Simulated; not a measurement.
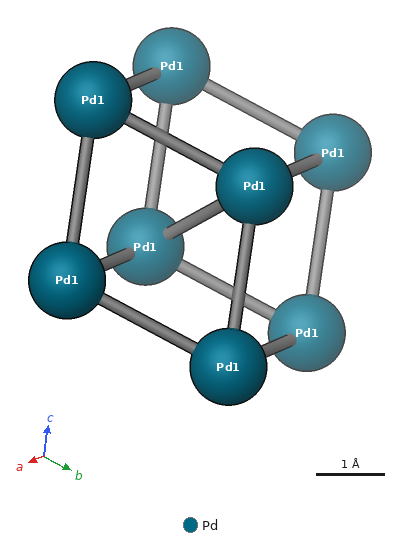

Figure 1. The input geometry of the first run (ball-and-stick view of the cell of the calculation, seen slightly off an axis; atoms are numbered from 1 in the order of the input). Near neighbours in the crystal (not all of them lie inside the picture): Pd has 8 Pd at 2.72 Å.

## From Pd to Rh

System: Pd (Im-3m, 1 atom in the cell).
Method of the first run: DFT PBEsol, scalar-relativistic, plane waves, PAW, no spin polarisation.
System of the second run: Rh (Im-3m, 1 atom in the cell).

On the first run: The structure derives from a Materials Project entry. On the second run: The structure was made by swapping elements on the sites of another compound; it need not be a known phase. It belongs to a series of runs on one base structure; here: Pd -> Rh on all its sites, cell and atoms relaxed. Text and figures count atoms from 1; the logs count them from 0 in places.

### Input, the first run
```yaml
crystal:
  lattice:
    - [-1.572281, 1.572281, 1.572281]
    - [1.572281, -1.572281, 1.572281]
    - [1.572281, 1.572281, -1.572281]
  atoms:
    - { symbol: Pd, position: [0.0, 0.0, 0.0] }
basis:
  ecutwfc: 420
kpoints:
  mp_grid: { grid: [8, 8, 8] }
hamiltonian:
  xc: pbesol
scf:
  occupations: { method: gaussian, width: 0.1 }
output:
  forces: true
  stress: true
  eigenvalues: true
relax:
  adjacent_minimum: "off"
  f_tol: 0.05
  max_steps: 80
  cell: { stress_tol: 0.5 }
```

Launched with:
```bash
dft run input.yaml --threads 1 --pin off --max-ram 2560MiB --backend cpu --events-out ev --progress --plain --runs-dir out
```

Hardware: 1 thread of Arm Neoverse N1, 90 GiB of memory available, shared host.

### Output, shortened to warnings, some set-up lines, iterations and results (the first run)
```
Basis set: ecut = 420 eV, 321 PW (Γ), exchange–correlation on 40×40×40 points (8 copies of the dense FFT grid, shifted against one another)
Symmetry: 48 space group operations
k-points: 29 of 512
Initial density: superposition of atomic densities (neutral atoms: chi_scale 0, normalization atom), corrected by the library's trained network
[...]
SCF iter   1: F=—  HF=-6906.547945 eV  |F-HF|=—  |Δ(HF+E_count)|=         —  Δρ=9.14e-3  dr2=1.12e-2  ethr=1.77e-3  ⟨swp⟩=5.0  Hψ=2124  notcnv=0
SCF iter   2: F=—  HF=-6906.545705 eV  |F-HF|=—  |Δ(HF+E_count)|=   2.24e-3  Δρ=4.61e-3  dr2=2.53e-3  ethr=6.21e-5  ⟨swp⟩=2.5  Hψ=833  notcnv=0
SCF iter   3: F=—  HF=-6906.544956 eV  |F-HF|=—  |Δ(HF+E_count)|=   7.50e-4  Δρ=1.17e-3  dr2=3.57e-5  ethr=1.40e-5  ⟨swp⟩=2.1  Hψ=518  notcnv=0
SCF iter   4: F=—  HF=-6906.544988 eV  |F-HF|=—  |Δ(HF+E_count)|=   3.23e-5  Δρ=7.02e-5  dr2=2.45e-7  ethr=1.98e-7  ⟨swp⟩=2.4  Hψ=626  notcnv=0
SCF iter   5: F=-6906.544988 eV  HF=-6906.544988 eV  |F-HF|=5.49e-9  |Δ(HF+E_count)|=   8.44e-8  Δρ=1.70e-5  dr2=1.48e-8  ethr=1.36e-9  ⟨swp⟩=2.3  Hψ=642  notcnv=0
[... 27 lines ...]
SCF iter   2: F=—  HF=-6906.571808 eV  |F-HF|=—  |Δ(HF+E_count)|=   3.31e-7  Δρ=5.99e-5  dr2=1.30e-7  ethr=2.51e-9  ⟨swp⟩=2.1  Hψ=585  notcnv=0
SCF iter   3: F=—  HF=-6906.571808 eV  |F-HF|=—  |Δ(HF+E_count)|=   2.18e-8  Δρ=2.71e-5  dr2=8.31e-8  ethr=7.21e-10  ⟨swp⟩=2.0  Hψ=516  notcnv=0
SCF iter   4: F=-6906.571808 eV  HF=-6906.571808 eV  |F-HF|=4.94e-10  |Δ(HF+E_count)|=   2.36e-8  Δρ=3.53e-6  dr2=4.38e-10  ethr=5.56e-12  ⟨swp⟩=3.1  Hψ=1504  notcnv=0
SCF 5 converged in 4 iterations: F = -6906.571808 eV  dr2 = 4.38e-10
relax step   5: F+E_penalty+E_count = -6906.57180764 eV  Δ(F+E_penalty+E_count) = +3.014e-4 eV  max|allowed force component| = 0.000e0 eV/Å  Δτ_max = 0.0000 Å  P = +0.015 GPa …
basis re-selected at this cell: Δ(F+E_penalty+E_count) = +3.014e-4 eV, ΔP = +0.035 GPa vs the last step (what re-selecting the basis moved, of the pressure what is left beyond the Pulay correction that the steps carried, after the strain that the cell walked since its last selection, with what the …
SCF converged after 4 iterations
Free energy (F): -6906.571808 eV
Harris-Foulkes:  -6906.571808 eV  (|F-HF|=4.94e-10)
Internal energy: -6906.561907 eV  (E = F + TS)
E sigma→0 (E₀):  -6906.566857 eV
Entropy (-TS):   -0.009900 eV (-9.900 meV/atom)
Fermi energy:    19.714870 eV
--- Per-component energies (eV) ---
  E_band       = -137.073370
  E_kinetic    = 513.786756
  E_local      = -1744.370220  (includes V_loc(G=0)·N_el)
  E_nonlocal   = 219.440114
  E_hartree    = 707.521255
  E_xc         = -167.707532
  E_vxc        = -211.206961  (∫ρ·V_xc dr)
  E_paw        = -3684.950512  (= ΣΔE_a)
  E_vpaw       = -329.765550  (= ΣTr[D̂ρ^β])
  E_aug_tail   = 0.000190  (compensation charges beyond the density's cutoff)
  E_ewald      = -2750.584483
  E_core_change = 0.302524  (= ΣΔE_core)
  E_smearing   = -0.009900  (= −TS)
  E_closure    = 0.000000  (closes the sum)
  Σ components = -6906.571808   (vs F -6906.571808, Δ=0.00e0)
--- Forces (eV/Å), atoms counted from 1 ---
  atom   1  Pd     0.00000000    -0.00000000    -0.00000000
  max |Σ_I F_I| component: 1.15e-31 eV/Å
--- Stress (GPa, compression-positive) ---
        0.014863       0.000000       0.000000
        0.000000       0.014863      -0.000000
       -0.000000      -0.000000       0.014863
  P = ⅓ Tr σ = 0.0149 GPa (0.149 kbar)
--- Relaxed structure (4 steps of the walk, 4 accepted, 1 SCFs on fresh bases) ---
  F+E_penalty+E_count = -6906.57180764 eV   max|allowed force component| = 0.000e0 eV/Å   (the final SCF, on the basis selected at the relaxed cell)
  cell:  # Å, volume = 14.7003 Å³
    - [-1.5431983335763217, 1.5431983335763217, 1.5431983335763217]
    - [1.5431983335763217, -1.5431983335763217, 1.5431983335763217]
    - [1.5431983335763217, 1.5431983335763217, -1.5431983335763217]
  atoms:
    - { symbol: Pd, position: [0.0, 0.0, 0.0] }
```

The input of the second run differs as follows (lines with − go, lines with + come):
```diff
-    - [-1.572281, 1.572281, 1.572281]
-    - [1.572281, -1.572281, 1.572281]
-    - [1.572281, 1.572281, -1.572281]
+    - [-1.5643314733, 1.5643314733, 1.5643314733]
+    - [1.5643314733, -1.5643314733, 1.5643314733]
+    - [1.5643314733, 1.5643314733, -1.5643314733]
-    - { symbol: Pd, position: [0.0, 0.0, 0.0] }
+    - { symbol: Rh, position: [0.0, 0.0, 0.0] }
-  max_steps: 80
+  max_steps: 60
```

What does this change do to the results?

The total energies belong to different systems, so their difference says nothing on which is more stable or more accurate. The volume per atom goes from 14.70 to 13.89 Å³. The SCF takes 25 iterations over all geometry steps against 27.

### Output, shortened to warnings, some set-up lines, iterations and results (the second run)
```
Basis set: ecut = 420 eV, 321 PW (Γ), exchange–correlation on 40×40×40 points (8 copies of the dense FFT grid, shifted against one another)
Symmetry: 48 space group operations
k-points: 29 of 512
Initial density: superposition of atomic densities (neutral atoms: chi_scale 0, normalization atom), corrected by the library's trained network
[...]
SCF iter   1: F=—  HF=-6338.261264 eV  |F-HF|=—  |Δ(HF+E_count)|=         —  Δρ=9.72e-3  dr2=1.32e-2  ethr=1.77e-3  ⟨swp⟩=4.9  Hψ=2020  notcnv=0
SCF iter   2: F=—  HF=-6338.257987 eV  |F-HF|=—  |Δ(HF+E_count)|=   3.28e-3  Δρ=4.30e-3  dr2=1.76e-3  ethr=7.77e-5  ⟨swp⟩=2.6  Hψ=843  notcnv=0  defer=2
SCF iter   3: F=—  HF=-6338.257439 eV  |F-HF|=—  |Δ(HF+E_count)|=   5.48e-4  Δρ=1.45e-3  dr2=6.56e-5  ethr=1.04e-5  ⟨swp⟩=2.1  Hψ=503  notcnv=0  defer=2
SCF iter   4: F=—  HF=-6338.257398 eV  |F-HF|=—  |Δ(HF+E_count)|=   4.12e-5  Δρ=9.71e-5  dr2=4.85e-7  ethr=3.86e-7  ⟨swp⟩=2.4  Hψ=628  notcnv=0  defer=2
SCF iter   5: F=-6338.257398 eV  HF=-6338.257398 eV  |F-HF|=7.29e-9  |Δ(HF+E_count)|=   9.75e-8  Δρ=2.63e-5  dr2=2.32e-8  ethr=2.85e-9  ⟨swp⟩=2.3  Hψ=476  notcnv=0  defer=2
[... 25 lines ...]
SCF iter   2: F=—  HF=-6338.357699 eV  |F-HF|=—  |Δ(HF+E_count)|=   9.30e-8  Δρ=1.16e-4  dr2=2.62e-7  ethr=8.48e-9  ⟨swp⟩=2.6  Hψ=622  notcnv=0
SCF iter   3: F=—  HF=-6338.357699 eV  |F-HF|=—  |Δ(HF+E_count)|=   1.40e-7  Δρ=3.75e-5  dr2=5.23e-8  ethr=1.54e-9  ⟨swp⟩=2.3  Hψ=492  notcnv=0
SCF iter   4: F=-6338.357699 eV  HF=-6338.357699 eV  |F-HF|=1.19e-9  |Δ(HF+E_count)|=   7.65e-9  Δρ=6.40e-6  dr2=7.77e-10  ethr=5.88e-12  ⟨swp⟩=3.0  Hψ=1567  notcnv=0
SCF 5 converged in 4 iterations: F = -6338.357699 eV  dr2 = 7.77e-10
relax step   5: F+E_penalty+E_count = -6338.35769880 eV  Δ(F+E_penalty+E_count) = +7.313e-4 eV  max|allowed force component| = 0.000e0 eV/Å  Δτ_max = 0.0000 Å  P = +0.027 GPa …
basis re-selected at this cell: Δ(F+E_penalty+E_count) = +7.313e-4 eV, ΔP = +0.027 GPa vs the last step (what re-selecting the basis moved, of the pressure what is left beyond the Pulay correction that the steps carried, after the strain that the cell walked since its last selection, with what the …
SCF converged after 4 iterations
Free energy (F): -6338.357699 eV
Harris-Foulkes:  -6338.357699 eV  (|F-HF|=1.19e-9)
Internal energy: -6338.344786 eV  (E = F + TS)
E sigma→0 (E₀):  -6338.351242 eV
Entropy (-TS):   -0.012913 eV (-12.913 meV/atom)
Fermi energy:    21.775597 eV
--- Per-component energies (eV) ---
  E_band       = -89.631080
  E_kinetic    = 573.746378
  E_local      = -1579.030608  (includes V_loc(G=0)·N_el)
  E_nonlocal   = 357.619534
  E_hartree    = 554.068817
  E_xc         = -220.395921
  E_vxc        = -277.676408  (∫ρ·V_xc dr)
  E_paw        = -3524.359871  (= ΣΔE_a)
  E_vpaw       = -272.428488  (= ΣTr[D̂ρ^β])
  E_aug_tail   = 0.000821  (compensation charges beyond the density's cutoff)
  E_ewald      = -2500.270135
  E_core_change = 0.276200  (= ΣΔE_core)
  E_smearing   = -0.012913  (= −TS)
  E_closure    = 0.000000  (closes the sum)
  Σ components = -6338.357699   (vs F -6338.357699, Δ=0.00e0)
--- Forces (eV/Å), atoms counted from 1 ---
  atom   1  Rh    -0.00000000     0.00000000     0.00000000
  max |Σ_I F_I| component: 2.75e-31 eV/Å
--- Stress (GPa, compression-positive) ---
        0.027084      -0.000000       0.000000
        0.000000       0.027084       0.000000
       -0.000000      -0.000000       0.027084
  P = ⅓ Tr σ = 0.0271 GPa (0.271 kbar)
--- Relaxed structure (4 steps of the walk, 4 accepted, 1 SCFs on fresh bases) ---
  F+E_penalty+E_count = -6338.35769880 eV   max|allowed force component| = 0.000e0 eV/Å   (the final SCF, on the basis selected at the relaxed cell)
  cell:  # Å, volume = 13.8899 Å³
    - [-1.5143024795421716, 1.5143024795421716, 1.5143024795421716]
    - [1.5143024795421716, -1.5143024795421716, 1.5143024795421716]
    - [1.5143024795421716, 1.5143024795421716, -1.5143024795421716]
  atoms:
    - { symbol: Rh, position: [0.0, 0.0, 0.0] }
```

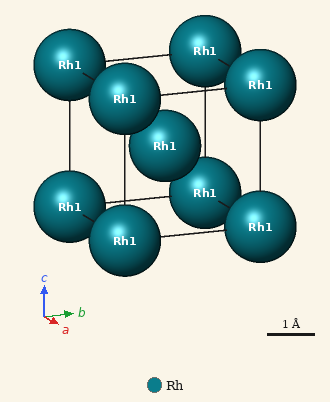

Figure 2. The input structure of the second run (spheres-only view of the cell 2 times as large as that of the calculation, set on its symmetry axes, seen slightly off an axis; atoms are numbered from 1 in the order of the input).

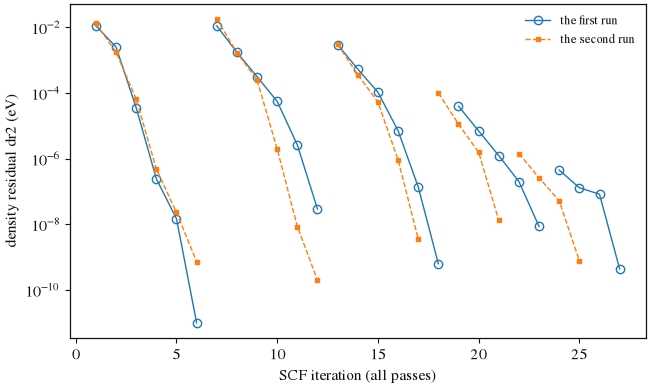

Figure 3. Convergence of the two runs: density residual dr2 against the SCF iteration. A break in a curve parts two SCF passes. The first run takes 27 iterations in all, and the second run takes 25.

### The two runs side by side

```tsv
quantity	the first run	the second run
outcome	converged	converged
free energy per atom (eV)	−6906.5718	−6338.3577
energy per atom, smearing taken to zero (eV)	−6906.5669	−6338.3512
gap on the mesh (eV)	0.00	0.00
pressure (GPa)	0.01	0.03
volume per atom (Å³)	14.70	13.89
largest force (eV/Å)	0.000	0.000
SCF iterations	27	25
irreducible k-points	29	29
wall time (shared host)	4.7 s	4.7 s
```
